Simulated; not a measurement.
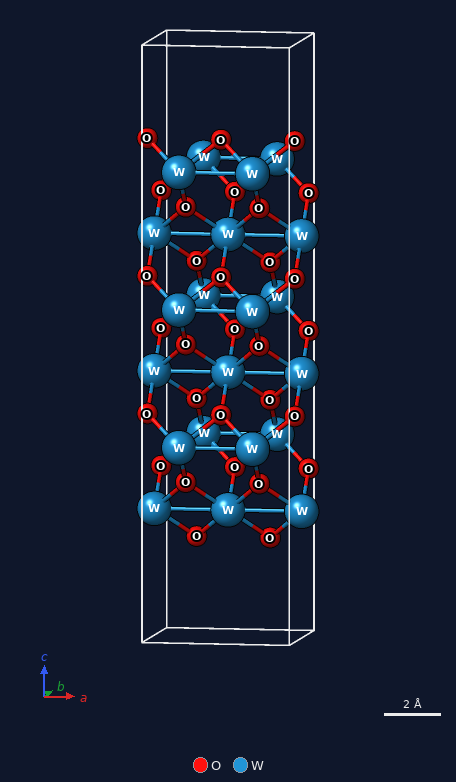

The input geometry (ball-and-stick view of the 2 × 1 repeat of the cell, with the vacuum cut short, seen slightly off an axis). An atom can appear more than once, as a periodic image.

**Single-point calculation of WO$_{2}$ (part 1 of 2)**

The run: single-point calculation of WO$_{2}$ (slab, 18 atoms in the cell). Method and program: DFT PBEsol, scalar-relativistic, plane waves, PAW, no spin polarisation.

The structure derives from a Materials Project entry. It belongs to a series of runs on one base structure; here: functional: pbesol. Figures and captions count atoms from 1; the log counts them from 0 in places.

## Log
```
Warning: the atoms were moved onto the symmetric positions of the space group found under crystal.symmetry.tolerance 1.0e-5 (fractional; no operation is sought that the atoms, as they stand in a round, miss by more than twice it, and no atom is moved by as much as it), and the run uses the moved positions. Before a round's move an operation carried an atom to 1.30e-6 Å from where it should land, the largest such distance. Atom 17 (counting from 0) moved farthest, by 1.05e-6 Å; the longest move in fractions of the cell, of whichever atom, is 0.03 of the tolerance, in 1 round. To run the atoms as typed, lower crystal.symmetry.tolerance until the operations that they miss are no longer found, or set crystal.symmetry.detect: false (a key that needs symmetry detection or time reversal refuses this as the deck is read). The positions used, in the order of the run's atom list: position: [0.5, 0.7195461363, 0.2526464208]; position: [1.0, 0.5, 0.2895958052]; position: [0.5, 0.2804538637, 0.3265451896]; position: [1.717719289560677e-17, 0.7804538637, 0.3368080987]; position: [0.5, 0.0, 0.3737574831]; position: [1.0, 0.2195461363, 0.4107068675]; position: [0.5, 0.7195461363, 0.4209697766]; position: [1.0, 0.5, 0.457919161]; position: [0.5, 0.2804538637, 0.4948685454]; position: [1.0, 0.7804538637, 0.5051314546]; position: [0.5, 0.0, 0.542080839]; position: [1.0, 0.2195461363, 0.5790302234]; position: [0.5, 0.7195461363, 0.5892931325]; position: [1.0, 0.5, 0.6262425169]; position: [0.5, 0.2804538637, 0.6631919013]; position: [1.0, 0.7804538637, 0.6734548104]; position: [0.5, 0.0, 0.7104041948]; position: [1.0, 0.2195461363, 0.7473535792];
Engine: dft, x86_64-unknown-linux-gnu
Pseudopotentials: kind: paw
Pseudopotential: O, paw, valence charge 6, recommended cutoff 420 eV (normal), O.paw
Pseudopotential: W, paw, valence charge 14, recommended cutoff 420 eV (normal), W.paw
Functional definition: PBEsol
  exchange = pbesol_x
  correlation = pbesol_c
Crystal: 18 atoms, lattice volume = 400.483 Å³
Basis set: ecut = 420 eV, 7919 PW (Γ), exchange–correlation on 40×72×400 points (8 copies of the dense FFT grid, shifted against one another)
Bands: 96, of which v1, the nominal top of the filled ones, is band 78 counted from 1 (77 counted from 0)
Symmetry: 2 space group operations
k-points: 28 of 91 (time reversal used)
Non-local potential: O, projectors of the file, l = 0: 2, l = 1: 2, l = 2: 1
Non-local potential: W, projectors of the file, l = 0: 3, l = 1: 2, l = 2: 2, l = 3: 1
PAW form: soft (Blöchl's): semilocal exchange-correlation on the pseudo side does not see the compensation charge
PAW frozen core: O, regenerated for the run's functional, and the local potential with it (the file was generated under x = pbe(κ = 0.804, μ = 0.2195149727645171), c = pbe(β = 0.06672455060314922))
PAW frozen core: W, regenerated for the run's functional, and the local potential with it (the file was generated under x = pbe(κ = 0.804, μ = 0.2195149727645171), c = pbe(β = 0.06672455060314922))
PAW one-centre angular grid: O, 110 points (default); XC on 64 Gauss nodes
PAW one-centre angular grid: W, 590 points (default); XC on 64 Gauss nodes
Initial density: superposition of atomic densities (neutral atoms: chi_scale 0, normalization atom), corrected by the library's trained network
Initial wavefunctions: pseudopotential atomic-orbital guess
Functional: x = pbesol(κ = 0.804, μ = 0.12345679012345678), c = pbesol(β = 0.046)
SCF iter   1: F=—  HF=-68269.304485 eV  |F-HF|=—  |Δ(HF+E_count)|=         —  Δρ=1.67e-2  dr2=7.33e0  ethr=1.77e-3  p=0.000 e·Å  D=9.29e-14 V/Å  ΔV_dip=-0.00 eV  dr2_dipole=1.66e-8  V_vac-E_F(+/−)=5.75/5.75 eV  ⟨swp⟩=6.8  Hψ=11863  notcnv=0  defer=18
efield: sawtooth ramp at fractional position 0.9800 (placed from the atoms, in the widest stretch of the axis that holds none; the zero of the levels goes with the place), width 0.0400; the density the first Hamiltonian is built on has a dipole p = 0.000 e·Å; the dipole correction subtracts the counter field D = 9.29e-14 V/Å, which shifts the + side's vacuum level by -0.00 eV against the − side's; the planar-averaged density in the ramp window peaks in size at 1.0e-5 e/Å³
preconditioner: auto → LDOS  [metal: Δε(μ)=0.015 eV  Ē_g=10.432 eV  σ=0.100 eV  W_gap=0.08  n_scr=62 (ndim 8)  ℏωp=19.3 eV  f_vac=0.463  D(μ)=7.83/eV (n_scr^D=42)  β→1.0]
SCF iter   2: F=—  HF=-68269.103176 eV  |F-HF|=—  |Δ(HF+E_count)|=   2.01e-1  Δρ=1.27e-2  dr2=5.51e-1  ethr=1.77e-3  p=-0.000 e·Å  D=-1.99e-5 V/Å  ΔV_dip=0.00 eV  dr2_dipole=4.63e-7  V_vac-E_F(+/−)=5.69/5.69 eV  ⟨swp⟩=2.0  Hψ=4483  notcnv=0  defer=257
SCF iter   3: F=—  HF=-68269.019040 eV  |F-HF|=—  |Δ(HF+E_count)|=   8.41e-2  Δρ=4.56e-3  dr2=1.30e-1  ethr=3.53e-4  p=-0.000 e·Å  D=-9.54e-6 V/Å  ΔV_dip=0.00 eV  dr2_dipole=7.09e-8  V_vac-E_F(+/−)=5.66/5.66 eV  ⟨swp⟩=2.0  Hψ=4190  notcnv=0  defer=257
SCF iter   4: F=—  HF=-68269.005525 eV  |F-HF|=—  |Δ(HF+E_count)|=   1.35e-2  Δρ=6.98e-4  dr2=3.45e-3  ethr=8.31e-5  p=-0.000 e·Å  D=-5.55e-6 V/Å  ΔV_dip=0.00 eV  dr2_dipole=2.47e-8  V_vac-E_F(+/−)=5.64/5.64 eV  ⟨swp⟩=2.0  Hψ=3739  notcnv=0  defer=257
SCF iter   5: F=—  HF=-68269.006398 eV  |F-HF|=—  |Δ(HF+E_count)|=   8.73e-4  Δρ=2.31e-4  dr2=2.61e-4  ethr=2.21e-6  p=-0.000 e·Å  D=-1.94e-6 V/Å  ΔV_dip=0.00 eV  dr2_dipole=4.65e-9  V_vac-E_F(+/−)=5.63/5.63 eV  ⟨swp⟩=2.2  Hψ=4020  notcnv=0  defer=256
SCF iter   6: F=—  HF=-68269.006603 eV  |F-HF|=—  |Δ(HF+E_count)|=   2.05e-4  Δρ=6.41e-5  dr2=1.74e-5  ethr=1.67e-7  p=-0.000 e·Å  D=-6.55e-7 V/Å  ΔV_dip=0.00 eV  dr2_dipole=1.69e-10  V_vac-E_F(+/−)=5.63/5.63 eV  ⟨swp⟩=2.0  Hψ=3809  notcnv=0  defer=256
SCF iter   7: F=—  HF=-68269.006321 eV  |F-HF|=—  |Δ(HF+E_count)|=   2.82e-4  Δρ=2.40e-5  dr2=2.61e-6  ethr=1.11e-8  p=-0.000 e·Å  D=-2.90e-7 V/Å  ΔV_dip=0.00 eV  dr2_dipole=1.41e-11  V_vac-E_F(+/−)=5.63/5.63 eV  ⟨swp⟩=2.0  Hψ=3948  notcnv=0  defer=256
SCF iter   8: F=—  HF=-68269.006325 eV  |F-HF|=—  |Δ(HF+E_count)|=   4.14e-6  Δρ=8.51e-6  dr2=2.96e-7  ethr=1.67e-9  p=-0.000 e·Å  D=-8.81e-8 V/Å  ΔV_dip=0.00 eV  dr2_dipole=8.29e-13  V_vac-E_F(+/−)=5.63/5.63 eV  ⟨swp⟩=2.0  Hψ=3671  notcnv=0  defer=256
SCF iter   9: F=-68269.006326 eV  HF=-68269.006326 eV  |F-HF|=1.62e-7  |Δ(HF+E_count)|=   6.02e-7  Δρ=2.38e-6  dr2=2.67e-8  ethr=6.41e-11  p=-0.000 e·Å  D=-2.03e-8 V/Å  ΔV_dip=0.00 eV  dr2_dipole=4.16e-15  V_vac-E_F(+/−)=5.63/5.63 eV  ⟨swp⟩=21.5  Hψ=25572  notcnv=0
SCF 1 converged in 9 iterations: F = -68269.006326 eV  dr2 = 2.67e-8
  greatest PAW one-centre occupation: 1.000 electrons in one spin orbital (limit 2), on the W atom at site 7 (counted from 0), in its partial waves of l = 0
```

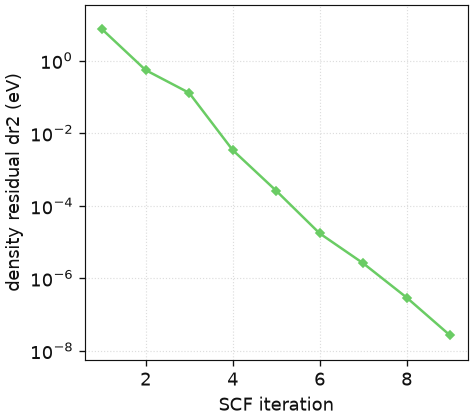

Convergence of the self-consistent field: density residual dr2 against the SCF iteration. The residual falls at every step.

```
WARN: The output density's exchange-correlation potential varies sharply where the density is thin. Do not read a vacuum level from v_tot or v_xc, or from such a field of the output density. On a cell that repeats whose density bears no net charge and no dipole along the vacuum's axis use v_es (v_loc + v_h of the components); under efield.dipole_correction with no amplitude use v_es + v_field, which holds any external_charges[].barrier, or the levels of the report's work_function block, which leave it out; under a non-zero efield.amplitude the vacuum is tilted and has no level; on a cell that repeats and bears such a dipole with no correction it is tilted too, and efield.dipole_correction with no amplitude gives each side of its ramp a level where efield: is served; in a cell that repeats whose density bears a net charge (total_charge, or a fill off its count) it is curved and has none; of a slab under crystal.periodic whose density bears no net charge use v_es, which has a level on each side, short of where the two are joined; of another it falls or rises all the way out and has none; of a slab beside external_charges read slab_vacuum_level instead, which it has where they leave it neutral. The grid or the basis barely resolves most such structure, and the values can differ between equally converged runs; as a rule a tighter scf.convergence.dr2_threshold does not remove it. Where the density itself ripples (under the LDA too) a higher basis.ecutwfc lessens it. The files hold the spikes' plane waves up to the density's cutoff. Files: v_tot_of_output_density and the like, and their columns of v_z.tsv (output.write_potential); v_xc_of_output_density and the like, and their columns of v_comp_z.tsv (output.write_potential_components). Measured: with its Gaussian average of σ = 0.25 Å subtracted twice, the exchange-correlation potential is over 0.1 eV at 897 of the grid points where the equally averaged density (valence and model cores) is under 1e-3 e/Å³, and 0.256 eV at the most among them, at an averaged density of 5.6e-8 e/Å³. The input density's (outcome.potential() and, of a run that writes arrays, v_tot and v_xc) is over 0.1 eV, so measured, at 752 points of its own thin density, 0.309 eV at the most. See output.write_potential in the manual, Limitations
SCF converged after 9 iterations
Free energy (F): -68269.006326 eV
Harris-Foulkes:  -68269.006326 eV  (|F-HF|=1.62e-7)
Internal energy: -68268.971467 eV  (E = F + TS)
E sigma→0 (E₀):  -68268.988896 eV
Entropy (-TS):   -0.034859 eV (-1.937 meV/atom)
Fermi energy:    4.332243 eV
Dipole field:    D = -0.000000 V/Å  (p = -0.000000 e·Å, saw-weighted, corrected)
Work function:   Φ+ = 5.6293 eV   Φ− = 5.6293 eV
Levels:          The Fermi level and band energies are counted from a zero that moves with the ramp; work functions are not
--- Per-component energies (eV) ---
  E_band       = -2558.694204
  E_kinetic    = 4776.129676
  E_local      = -206139.264198  (includes V_loc(G=0)·N_el)
  E_nonlocal   = 595.137457
  E_hartree    = 100964.168424
  E_xc         = -2448.940020
  E_vxc        = -2531.762543  (∫ρ·V_xc dr)
  E_paw        = -52441.295364  (= ΣΔE_a)
  E_vpaw       = -1187.306561  (= ΣTr[D̂ρ^β])
  E_aug_tail   = 0.029028  (compensation charges beyond the density's cutoff)
  E_efield     = 0.000000  (sawtooth field / dipole correction)
  E_vefield    = 0.000000  (∫n·V_field dr)
  E_ewald      = 86423.309323
  E_core_change = 1.754208  (= ΣΔE_core)
  E_smearing   = -0.034859  (= −TS)
  E_closure    = 0.000000  (closes the sum)
  Σ components = -68269.006326   (vs F -68269.006326, Δ=0.00e0)
--- Forces (eV/Å), atoms counted from 1 ---
  atom   1  O      0.00000000    -2.79865665     1.95848876
  atom   2  W      0.00000000     4.62977415    -0.62260679
  atom   3  O      0.00000000    -0.70010813    -0.01661543
  atom   4  O      0.00000000    -0.95744640    -0.46303485
  atom   5  W      0.00000000    -0.06241944    -0.18855243
  atom   6  O      0.00000000    -0.10527250    -0.10693511
  atom   7  O      0.00000000    -0.08368223     0.05909833
  atom   8  W      0.00000000     0.13054288     0.05340023
  atom   9  O      0.00000000    -0.05274720     0.04300075
  atom  10  O      0.00000000    -0.05274685    -0.04300008
  atom  11  W      0.00000000     0.13054305    -0.05340038
  atom  12  O      0.00000000    -0.08368221    -0.05909841
  atom  13  O      0.00000000    -0.10527261     0.10693513
  atom  14  W      0.00000000    -0.06241939     0.18855239
  atom  15  O      0.00000000    -0.95744663     0.46303489
  atom  16  O      0.00000000    -0.70010814     0.01661544
  atom  17  W      0.00000000     4.62977435     0.62260702
  atom  18  O      0.00000000    -2.79865675    -1.95848861
  max |Σ_I F_I| component: 3.07e-5 eV/Å
--- Stress (GPa, compression-positive) ---
       -5.365319       0.000000       0.000000
        0.000000      -7.076702       0.000000
        0.000000       0.000000      -5.910179
  P = ⅓ Tr σ = -6.1174 GPa (-61.174 kbar)
--- Band table (eV; the first three rows and the last of 28) ---
```

Timing: the PBEsol single point behind this (18 atoms in its input) took 44 s (wall time) on 2 threads of Intel Xeon 6975P-C (Granite Rapids), with a peak memory of 1.2 GiB. Launch command: `dft run input.yaml --threads 2 --pin off --max-ram 5120MiB --backend cpu --events-out ev --progress --plain --runs-dir out`. The host was shared, so the time is rough. The program was a development build.
